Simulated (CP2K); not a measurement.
**A series of single points on Ir**

System: Ir (P6₃/mmc, 2 atoms in the cell).
Method: Kohn-Sham DFT of a periodic cell, PBEsol, GTH-PBE with UZH-TZVP basis, no spin polarisation (CP2K 2026.2).

The 6 runs differ only in the geometry, by an even scaling of the cell at fixed fractional positions. The structure derives from a Materials Project entry.

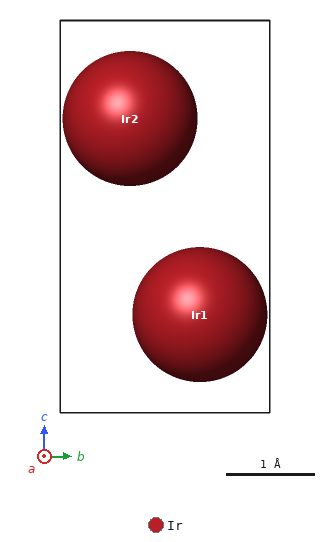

Figure 1. The structure of run 4 (spheres-only view of the cell of the calculation, along the a axis; atoms are numbered from 1 in the order of the input). An atom can appear more than once, as a periodic image.

### Input of run 4
```
&GLOBAL
  PROJECT ir_eos
  RUN_TYPE ENERGY_FORCE
  PRINT_LEVEL LOW
&END GLOBAL
&FORCE_EVAL
  METHOD QS
  STRESS_TENSOR ANALYTICAL
  &DFT
    BASIS_SET_FILE_NAME BASIS_MOLOPT_UZH
    POTENTIAL_FILE_NAME POTENTIAL_UZH
    WFN_RESTART_FILE_NAME previous-RESTART.kp
    &MGRID
      CUTOFF 450
      REL_CUTOFF 60
      NGRIDS 4
    &END MGRID
    &QS
      METHOD GPW
      EPS_DEFAULT 1.0E-10
    &END QS
    &KPOINTS
      SCHEME MONKHORST-PACK 11 11 6
      GAMMA_CENTERED T
      SYMMETRY T
      SYMMETRY_BACKEND SPGLIB
    &END KPOINTS
    &SCF
      SCF_GUESS RESTART
      EPS_SCF 1.0E-6
      MAX_SCF 100
      ADDED_MOS 16
      CHOLESKY OFF
      EPS_EIGVAL 1.0E-7
      &DIAGONALIZATION ON
        ALGORITHM STANDARD
      &END DIAGONALIZATION
      &MIXING ON
        METHOD BROYDEN_MIXING
        ALPHA 0.4
        BETA 1.5
        NBUFFER 8
      &END MIXING
      &SMEAR ON
        METHOD FERMI_DIRAC
        ELECTRONIC_TEMPERATURE [K] 580.226
      &END SMEAR
    &END SCF
    &XC
      &XC_FUNCTIONAL
        &GGA_X_PBE_SOL
        &END GGA_X_PBE_SOL
        &GGA_C_PBE_SOL
        &END GGA_C_PBE_SOL
      &END XC_FUNCTIONAL
    &END XC
    &PRINT
      &KPOINTS ON
      &END KPOINTS
      &MULLIKEN ON
      &END MULLIKEN
      &MO ON
        ENERGIES T
        OCCUPATION_NUMBERS T
        &EACH
          QS_SCF 0
        &END EACH
        ADD_LAST NUMERIC
      &END MO
    &END PRINT
  &END DFT
  &SUBSYS
    &CELL
      ABC 2.7695994713 2.7695994712 4.4918424506
      ALPHA_BETA_GAMMA 90.0000000000 90.0000000000 119.9999999997
      PERIODIC XYZ
    &END CELL
    &COORD
      SCALED
      Ir  0.3333333333 0.6666666667 0.2500000000
      Ir  0.6666666667 0.3333333333 0.7500000000
    &END COORD
    &KIND Ir
      BASIS_SET TZVP-MOLOPT-PBE-GTH-q17
      POTENTIAL GTH-PBE-q17
    &END KIND
    &PRINT
      &ATOMIC_COORDINATES ON
      &END ATOMIC_COORDINATES
      &CELL ON
      &END CELL
    &END PRINT
  &END SUBSYS
  &PRINT
    &FORCES ON
    &END FORCES
    &STRESS_TENSOR ON
    &END STRESS_TENSOR
  &END PRINT
&END FORCE_EVAL
```

Command:
```bash
OMP_NUM_THREADS=1 cp2k.psmp -i ir_eos.inp -o ir_eos.out
```

Lattice vectors (Å) and fractional positions of run 4:
```
   2.769599    0.000000    0.000000
  -1.384800    2.398544    0.000000
   0.000000    0.000000    4.491842
Ir  0.333333  0.666667  0.250000
Ir  0.666667  0.333333  0.750000
```

Run 5 has the same physical settings and fractional positions; its lattice vectors (Å) are:
```
   2.787584    0.000000    0.000000
  -1.393792    2.414119    0.000000
   0.000000    0.000000    4.521011
```

### Results, with one run withheld

```tsv
run	volume per atom (Å³)	free energy per atom, from the lowest run given (meV)	pressure (GPa)
1	13.749	9.98	9.94
2	14.042	0.00	1.18
3	14.335	5.06	−6.55
4	14.920	53.41	−19.38
5	15.212	?	?
6	15.505	143.10	−29.31
```

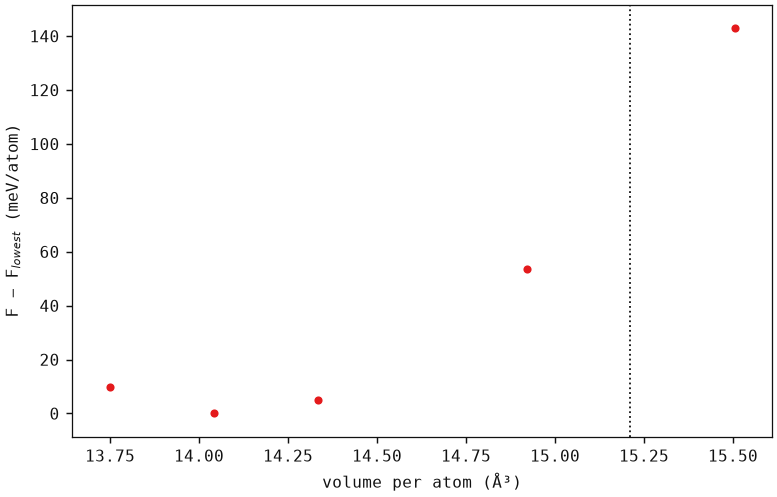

Figure 2. Free energy per atom of the runs given; the dotted line marks run 5.

What should run 5 give?

A cubic polynomial in V^(−2/3) (the Birch–Murnaghan form), fitted to the 5 runs given, misses them by at most 0.01 meV per atom. With x = V^(−2/3) − 0.16827 Å⁻², it reads F = 13.068 − 8235.5 x + 1.269e+06 x² + 3.9495e+06 x³ (meV per atom). At run 5 it gives 93.64 meV per atom, and the run itself gives 93.73. The slope of the fit gives a pressure −dF/dV of −24.66 GPa there, and the run prints −24.67 GPa. The fit has its minimum at 14.084 Å³ per atom, where V d²F/dV² gives 389 GPa. Cell shape and fractional positions are held, so this is the stiffness under even scaling; the relaxed bulk modulus wasn't computed.

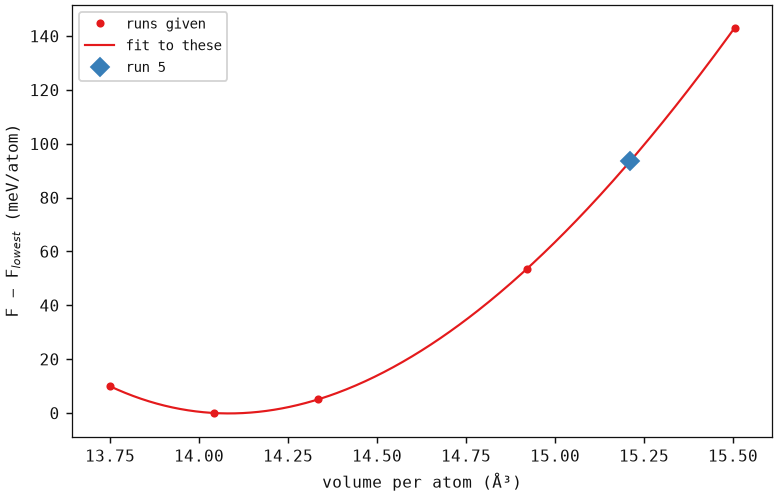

Figure 3. The fit and the withheld run.

### Some lines of the output (run 5)
```
[...]
 CELL| Volume [angstrom^3]:                                            30.424416
 CELL_REF| Volume [angstrom^3]:                                        30.424416
                        Smear method:                                FERMI_DIRAC
  Step     Update method      Time    Convergence         Total energy    Change
  Fermi energy:                                                 0.60591056263051
  Total energy:                                              -210.14131599595908
  Total energy (extrapolated to T->0):                       -210.14083796680842
 MO| E(Fermi):            0.605911 a.u.         16.487665 eV
```

Notes: Spin–orbit coupling is left out, which matters for Ir.

Timing: 6 timed runs behind this (PBEsol single point; inputs of 2 atoms) needed 92 s to 1.8 min of wall time each (median 99 s), on one thread of Arm Neoverse V2. The hosts were shared with other jobs, which can slow a run.
